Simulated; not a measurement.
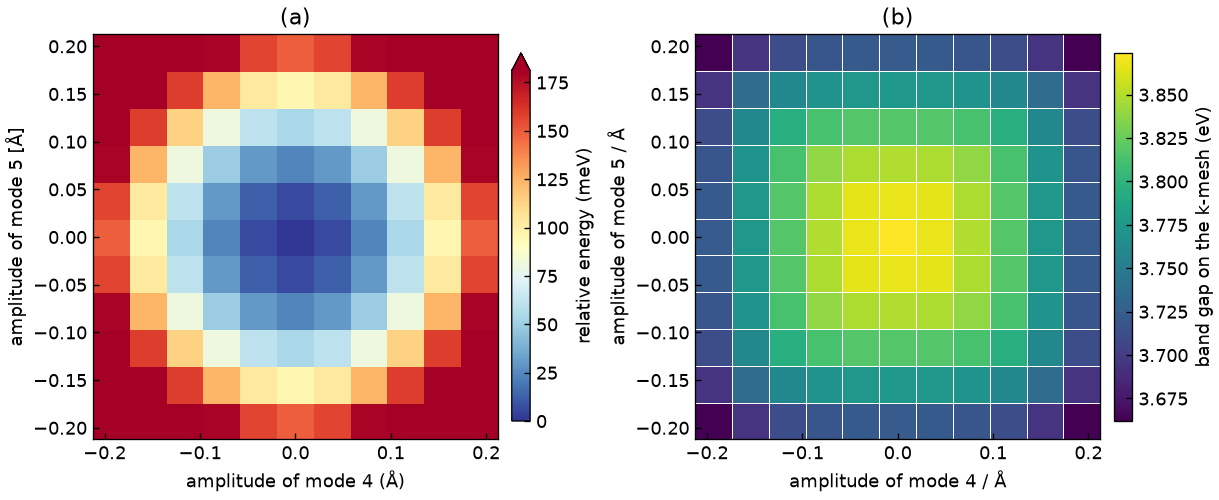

Li₂S (Fm-3m, No. 225; 3 atoms in the cell). The energy is mapped over two normal modes frozen in (zone-centre modes of the 3-atom cell of this scan). First axis: amplitude of mode 4 (332 cm⁻¹), largest displacement. Second axis: amplitude of mode 5 (332 cm⁻¹), largest displacement. Nothing is relaxed (the cell and all other modes fixed). The scan uses an 11 × 11 grid; 21 points were computed and 100 follow by symmetry. Points are written as (first, second). All energies are given in meV per cell relative to the lowest grid point. All numbers below come from an electronic-structure code, DFT r2SCAN, scalar-relativistic, plane waves, PAW. Settings: cutoff 520 eV, k-mesh 8×8×8, gaussian smearing 0.05 eV, no spin polarisation.

Panel (a) is the energy; panel (b) is the computed band gap on the k-mesh, in eV.

In the figure: one coloured cell a grid point, one colour for all values above the top of the scale.

Question: How does the band gap on the k-mesh vary over the map, and what is it at the lowest grid point?

Answer: It runs from 3.66 eV at (−0.193 Å, −0.193 Å) to 3.87 eV at (0.000 Å, 0.000 Å). At the lowest grid point, (0.000 Å, 0.000 Å), it is 3.87 eV.

| second ↓, first → | −0.193 | −0.154 | −0.116 | −0.077 | −0.039 | 0.000 | 0.039 | 0.077 | 0.116 | 0.154 | 0.193 |
| --- | --- | --- | --- | --- | --- | --- | --- | --- | --- | --- | --- |
| 0.193 | 3.66 | 3.69 | 3.71 | 3.72 | 3.72 | 3.72 | 3.72 | 3.72 | 3.71 | 3.69 | 3.66 |
| 0.154 | 3.69 | 3.74 | 3.76 | 3.77 | 3.77 | 3.77 | 3.77 | 3.77 | 3.76 | 3.74 | 3.69 |
| 0.116 | 3.71 | 3.76 | 3.80 | 3.81 | 3.82 | 3.82 | 3.82 | 3.81 | 3.80 | 3.76 | 3.71 |
| 0.077 | 3.72 | 3.77 | 3.81 | 3.84 | 3.85 | 3.85 | 3.85 | 3.84 | 3.81 | 3.77 | 3.72 |
| 0.039 | 3.72 | 3.77 | 3.82 | 3.85 | 3.87 | 3.87 | 3.87 | 3.85 | 3.82 | 3.77 | 3.72 |
| 0.000 | 3.72 | 3.77 | 3.82 | 3.85 | 3.87 | 3.87 | 3.87 | 3.85 | 3.82 | 3.77 | 3.72 |
| −0.039 | 3.72 | 3.77 | 3.82 | 3.85 | 3.87 | 3.87 | 3.87 | 3.85 | 3.82 | 3.77 | 3.72 |
| −0.077 | 3.72 | 3.77 | 3.81 | 3.84 | 3.85 | 3.85 | 3.85 | 3.84 | 3.81 | 3.77 | 3.72 |
| −0.116 | 3.71 | 3.76 | 3.80 | 3.81 | 3.82 | 3.82 | 3.82 | 3.81 | 3.80 | 3.76 | 3.71 |
| −0.154 | 3.69 | 3.74 | 3.76 | 3.77 | 3.77 | 3.77 | 3.77 | 3.77 | 3.76 | 3.74 | 3.69 |
| −0.193 | 3.66 | 3.69 | 3.71 | 3.72 | 3.72 | 3.72 | 3.72 | 3.72 | 3.71 | 3.69 | 3.66 |

Time and hardware: the run behind this (3 atoms in its input) needed 4.9 min of wall time on one thread of Arm Neoverse V1. The command was `dft run input.yaml --threads 1 --pin off --max-ram 2048MiB --backend cpu --events-out ev --progress --plain --runs-dir out`. The host was shared with other jobs. The program was a development build.
